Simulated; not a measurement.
Single-point calculation of CdI$_{2}$

System: CdI$_{2}$ (3 atoms in the cell).
Method: DFT r2SCAN, scalar-relativistic, plane waves, PAW, no spin polarisation.

The structure derives from an entry of the Crystallography Open Database. It belongs to a series of runs on one base structure; here: bands on a fine mesh, Fermi surface. Figures and captions count atoms from 1; the log counts them from 0 in places.

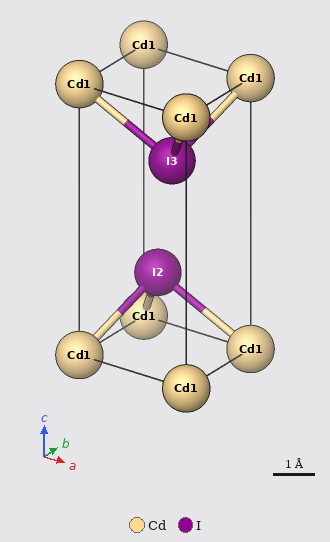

Fig. 1: The structure (ball-and-stick view of the cell of the calculation, seen slightly off an axis; atoms are numbered from 1 in the order of the input). An atom can appear more than once, as a periodic image.

Input:
```yaml
crystal:
  lattice:
    - [4.2439990371, 0.0, 0.0]
    - [-2.1219995185, 3.6754109797, 0.0]
    - [0.0, 0.0, 6.858999713]
  atoms:
    - { symbol: Cd, position: [0.0, 0.0, 0.0] }
    - { symbol: I, position: [0.3333333333, 0.6666666667, 0.2492] }
    - { symbol: I, position: [0.6666666667, 0.3333333333, 0.7508] }
basis:
  ecutwfc: 500
  ecutrho_ratio: 4
kpoints:
  mp_grid: { grid: [10, 10, 6] }
hamiltonian:
  xc: r2scan
scf:
  occupations: { method: gaussian, width: 0.05 }
output:
  forces: true
  stress: true
  eigenvalues: true
  eigenstates:
    nscf_kmesh: { grid: [16, 16, 10] }
    de_dk: true
    e_range: [-2.5, 5.341948252604]
  write_density: true
  write_potential: true
  elf: true
  volumetric_format: npy
```

Hardware: 4 threads of Intel Xeon (Sapphire Rapids), 32 GiB of memory available, shared host.

Command:
```bash
dft run input.yaml --threads 4 --pin off --max-ram 9216MiB --backend cpu --events-out ev --progress --plain --runs-dir out
```

Log:
```
Engine: dft, x86_64-unknown-linux-gnu
Pseudopotentials: kind: paw
Pseudopotential: Cd, paw, valence charge 20, recommended cutoff 500 eV (meta_gga), Cd.paw
Pseudopotential: I, paw, valence charge 17, recommended cutoff 500 eV (meta_gga), I.paw
Functional definition: r2SCAN
  parameter k0 = 0.174
  parameter k1 = 0.065
  parameter a1 = 4.9479
  exchange = r2scan_x(k0 = k0, k1 = k1, a1 = a1)
  correlation = r2scan_c
Crystal: 3 atoms, lattice volume = 106.990 Å³
Basis set: ecut = 500 eV, 2731 PW (Γ), exchange–correlation on 128×128×216 points (64 copies of the dense FFT grid, shifted against one another)
Bands: 33, of which v1, the nominal top of the filled ones, is band 27 counted from 1 (26 counted from 0)
Symmetry: 12 space group operations
Space group: P-3m1 (ITA 164), of the structure as read, at distance tolerance 4.7e-5 Å
k-points: 72 of 600
Non-local potential: Cd, projectors of the file, l = 0: 3, l = 1: 2, l = 2: 2, l = 3: 1
Non-local potential: I, projectors of the file, l = 0: 2, l = 1: 2, l = 2: 2, l = 3: 2
PAW form: soft (Blöchl's): semilocal exchange-correlation on the pseudo side does not see the compensation charge
PAW frozen core: Cd, regenerated for the run's functional (the file was generated under x = pbe(κ = 0.804, μ = 0.2195149727645171), c = pbe(β = 0.06672455060314922))
PAW frozen core: I, regenerated for the run's functional (the file was generated under x = pbe(κ = 0.804, μ = 0.2195149727645171), c = pbe(β = 0.06672455060314922))
PAW one-centre angular grid: Cd, 590 points (default); XC on 160 Gauss nodes
PAW one-centre angular grid: I, 590 points (default); XC on 160 Gauss nodes
Initial density: superposition of atomic densities (neutral atoms: chi_scale 0, normalization atom), corrected by the library's trained network
Initial wavefunctions: pseudopotential atomic-orbital guess
Functional: x = r2scan, c = r2scan; τ floored in thin density (d = 2e-4 eV/Å³)
SCF iter   1: F=—  HF=-23326.380862 eV  |F-HF|=—  |Δ(HF+E_count)|=         —  Δρ=4.32e-3  dr2=1.62e-2  dr2_τ=1.47e-2  ethr=1.77e-3  ⟨swp⟩=7.8  Hψ=11068  notcnv=0  defer=29
preconditioner: auto → Resta (q_TF=auto, 2.434 Å⁻¹)  ε∞=3.2  [insulator: Δε(μ)=2.827 eV  Ē_g=12.319 eV  σ=0.050 eV  W_gap=1.00  n_scr=22 (ndim 8)  ℏωp=18.3 eV  f_vac=0.137  D(μ)=0.00/eV (n_scr^D=0)  ε∞_Penn≈3.2]
SCF iter   2: F=—  HF=-23326.389845 eV  |F-HF|=—  |Δ(HF+E_count)|=   8.98e-3  Δρ=2.34e-3  dr2=3.83e-3  dr2_τ=5.48e-4  ethr=3.00e-5  ⟨swp⟩=2.0  Hψ=4132  notcnv=0  defer=93
SCF iter   3: F=—  HF=-23326.391239 eV  |F-HF|=—  |Δ(HF+E_count)|=   1.39e-3  Δρ=4.82e-4  dr2=2.85e-4  dr2_τ=1.01e-5  ethr=7.10e-6  ⟨swp⟩=2.7  Hψ=3991  notcnv=0  defer=93
SCF iter   4: F=—  HF=-23326.391305 eV  |F-HF|=—  |Δ(HF+E_count)|=   6.60e-5  Δρ=8.95e-5  dr2=6.83e-6  dr2_τ=5.78e-7  ethr=5.27e-7  ⟨swp⟩=2.7  Hψ=3976  notcnv=0  defer=93
SCF iter   5: F=—  HF=-23326.391318 eV  |F-HF|=—  |Δ(HF+E_count)|=   1.31e-5  Δρ=3.27e-5  dr2=9.89e-7  dr2_τ=4.68e-8  ethr=1.26e-8  ⟨swp⟩=2.0  Hψ=3907  notcnv=0  defer=93
SCF iter   6: F=—  HF=-23326.391315 eV  |F-HF|=—  |Δ(HF+E_count)|=   2.36e-6  Δρ=8.21e-6  dr2=5.90e-8  dr2_τ=2.42e-9  ethr=1.83e-9  ⟨swp⟩=2.0  Hψ=3219  notcnv=0  defer=93
SCF iter   7: F=—  HF=-23326.391315 eV  |F-HF|=—  |Δ(HF+E_count)|=   1.63e-8  Δρ=3.27e-6  dr2=9.74e-9  dr2_τ=4.57e-10  ethr=1.09e-10  ⟨swp⟩=2.0  Hψ=4216  notcnv=0  defer=93
SCF iter   8: F=—  HF=-23326.391315 eV  |F-HF|=—  |Δ(HF+E_count)|=  6.29e-10  Δρ=4.99e-7  dr2=3.77e-10  dr2_τ=6.03e-12  ethr=1.80e-11  ⟨swp⟩=2.0  Hψ=4155  notcnv=0  defer=93
SCF iter   9: F=—  HF=-23326.391315 eV  |F-HF|=—  |Δ(HF+E_count)|=  2.84e-10  Δρ=1.17e-7  dr2=1.34e-11  dr2_τ=3.14e-13  ethr=1.00e-12  ⟨swp⟩=2.0  Hψ=3219  notcnv=0  defer=93
SCF iter  10: F=-23326.391315 eV  HF=-23326.391315 eV  |F-HF|=0.00e0  |Δ(HF+E_count)|=  1.46e-11  Δρ=3.52e-8  dr2=1.74e-12  dr2_τ=3.40e-14  ethr=1.00e-12  ⟨swp⟩=12.5  Hψ=12531  notcnv=0
SCF 1 converged in 10 iterations: F = -23326.391315 eV  dr2 = 1.74e-12
  greatest PAW one-centre occupation: 1.002 electrons in one spin orbital (limit 2), on the Cd atom at site 0 (counted from 0), in its partial waves of l = 1
```

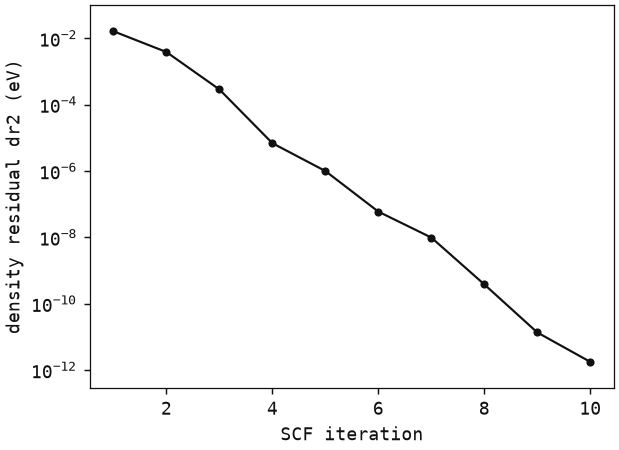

Fig. 2: Convergence of the self-consistent field: density residual dr2 against the SCF iteration. The residual falls at every step.

```
NSCF: frozen V_eff on 264 k-points
SCF converged after 10 iterations
Free energy (F): -23326.391315 eV
Harris-Foulkes:  -23326.391315 eV  (|F-HF|=0.00e0)
Internal energy: -23326.391315 eV  (E = F + TS)
E sigma→0 (E₀):  -23326.391315 eV
Fermi energy:    7.345951 eV
--- Per-component energies (eV) ---
  E_band       = -1312.182690
  E_kinetic    = 882.642042
  E_local      = -8377.057980  (includes V_loc(G=0)·N_el)
  E_nonlocal   = -145.607889
  E_hartree    = 4118.210578
  E_xc         = -409.631690
  E_vxc        = -523.953556  (∫ρ·V_xc dr)
  E_paw        = -13784.543272  (= ΣΔE_a)
  E_vpaw       = -1417.891948  (= ΣTr[D̂ρ^β])
  E_aug_tail   = -0.000050  (compensation charges beyond the density's cutoff)
  E_vtau       = 33.265629  (kinetic-family band-sum trace: ∫τ·v_τ [+ j·A + Jᵃ·Aᵃ] dr)
  E_ewald      = -5609.984390
  E_core_change = -0.418665  (= ΣΔE_core)
  E_smearing   = -0.000000  (= −TS)
  E_closure    = -0.000000  (closes the sum)
  Σ components = -23326.391315   (vs F -23326.391315, Δ=0.00e0)
--- Forces (eV/Å), atoms counted from 1 ---
  atom   1  Cd    -0.00000000     0.00000000     0.00000000
  atom   2  I      0.00000000    -0.00000000     0.05138955
  atom   3  I     -0.00000000     0.00000000    -0.05138955
  max |Σ_I F_I| component: 6.94e-18 eV/Å
--- Stress (GPa, compression-positive) ---
        1.076924      -0.000000       0.000000
       -0.000000       1.076924      -0.000000
        0.000000      -0.000000       1.185882
  P = ⅓ Tr σ = 1.1132 GPa (11.132 kbar)
--- Band table (eV; the first three rows and the last of 72) ---
  k-point 0: bands = ["-98.3721", "-58.5405", "-58.5405", "-58.5348", "-38.7134", "-38.7134", "-38.7133", "-38.7133", "-38.7002", "-38.7002", "-38.6995", "-38.6995", "-38.6934", "-38.6932", "-6.5475", "-5.7973", "-1.9733", "-1.9733", "-1.8473", "-1.7684", "-1.7684", "2.1839", "5.6122", "5.6122", "5.7637", "5.7637", "5.7961", "9.0338", "10.9712", "12.8403", "12.8403", "14.9376", "15.7071"]
  k-point 1: bands = ["-98.3721", "-58.5405", "-58.5405", "-58.5348", "-38.7134", "-38.7134", "-38.7133", "-38.7133", "-38.7001", "-38.7001", "-38.6995", "-38.6995", "-38.6934", "-38.6932", "-6.5137", "-5.8446", "-1.9732", "-1.9732", "-1.8445", "-1.7684", "-1.7684", "2.3316", "5.4472", "5.5660", "5.5660", "5.8152", "5.8152", "9.3278", "10.9964", "12.7833", "12.7833", "14.9189", "15.2884"]
  k-point 2: bands = ["-98.3721", "-58.5405", "-58.5405", "-58.5348", "-38.7134", "-38.7134", "-38.7133", "-38.7133", "-38.7000", "-38.7000", "-38.6996", "-38.6996", "-38.6934", "-38.6932", "-6.4276", "-5.9574", "-1.9730", "-1.9730", "-1.8393", "-1.7685", "-1.7685", "2.7163", "4.7486", "5.5082", "5.5082", "5.8838", "5.8838", "9.8483", "11.0402", "12.6775", "12.6775", "14.5701", "15.0443"]
  k-point 71: bands = ["-98.3720", "-58.5407", "-58.5407", "-58.5347", "-38.7130", "-38.7130", "-38.7128", "-38.7128", "-38.7001", "-38.7000", "-38.7000", "-38.6999", "-38.6929", "-38.6929", "-5.7916", "-5.7752", "-1.8148", "-1.8026", "-1.7502", "-1.7221", "-1.6853", "2.2499", "3.1616", "3.3134", "3.7507", "5.6028", "5.6693", "9.8022", "12.0128", "12.1731", "13.6596", "14.1958", "15.2754"]
--- Fermi surface from the table of eigenstates not read: on its mesh, or on one of the eight of every second point, the electrons fill whole bands (an insulator's do; a metal wants a denser output.eigenstates.nscf_kmesh) ---
```

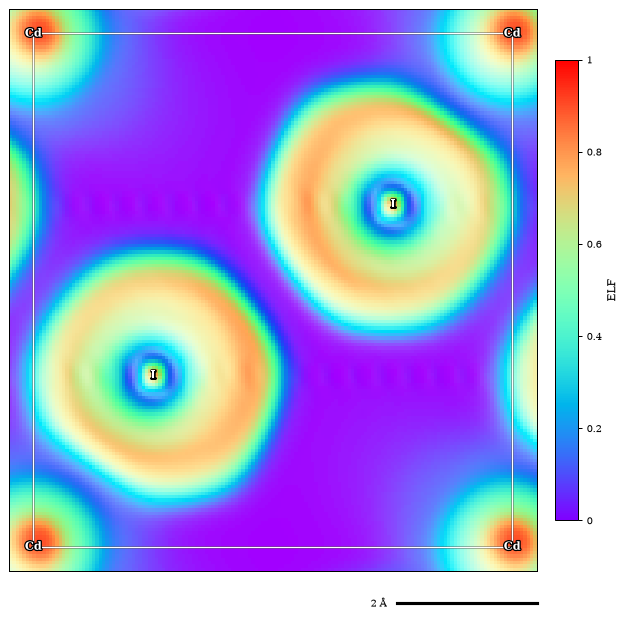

Fig. 3: Electron localisation function on the (110) plane of the conventional cell. Atoms in the plane: Cd and I. The strong features right at Cd lie inside the PAW spheres (semicore, d or f shells) and say nothing about bonding. Core electrons are frozen (PAW), so the fields are smoothed inside the atomic spheres.

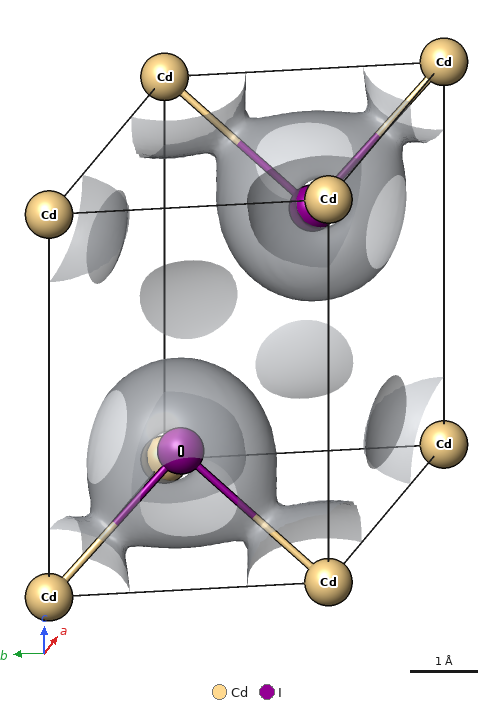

Fig. 4: Isosurface of the valence charge density (pseudo) at 0.2 e/Å³ (grey), seen at an oblique angle. Sticks mark near contacts. The outline is the cell set on symmetry axes. At this value the density is joined into sheets; it holds about 90 % of the electrons treated as valence (semicore included). On the grid the lowest density along these lines, outside the cores, is 0.24 e/Å³ (Cd–I, 2.99 Å).

Summary:

```json
{"quantity": "outcome", "value": "converged"}
{"quantity": "space group (tolerance 0.01 Å)", "value": "P-3m1 (164)"}
{"quantity": "electrons treated", "value": "54"}
{"quantity": "free energy", "value": "−23326.3913 eV"}
{"quantity": "Fermi energy", "value": "7.346 eV"}
{"quantity": "gap on the k-point mesh", "value": "2.84 eV"}
{"quantity": "pressure", "value": "1.11 GPa"}
{"quantity": "largest force (length of the vector)", "value": "0.051 eV/Å"}
{"quantity": "wall time", "value": "15 s (CPU time 58 s)"}
{"quantity": "peak memory", "value": "1.1 GiB"}
```
